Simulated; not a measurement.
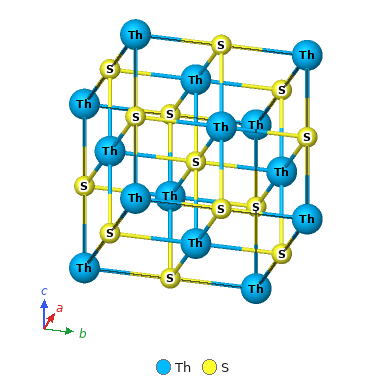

We look at a ball-and-stick model of the crystal from a general direction. The edges of the conventional unit cell are marked. Cell: a = 5.682 Å, b = 5.682 Å, c = 5.682 Å, α = 90.00°, β = 90.00°, γ = 90.00°.

In words:

This is ThS. Its lattice is face-centred cubic, its space group Fm-3m (No. 225). Prototype: rock salt (NaCl type). Content of the cell: 4 Th, 4 S (Z = 4). Around each Th lie six S in an octahedral arrangement at about 2.8 Å. S bonds to six Th in an octahedral arrangement at about 2.8 Å. The bonds build a three-dimensional framework.

The structure comes from a structure as deposited in the Crystallography Open Database. Earlier steps of the study may have refined or changed the cell and positions. It was run through an electronic-structure code as a DFT input.

Run time: a run of the calculation behind this (2 atoms in its input) took 2.1 s (wall time) on one thread of Intel Xeon 6975P-C (Granite Rapids), with a peak memory of 0.54 GiB. The host was shared, and the program was a development build.
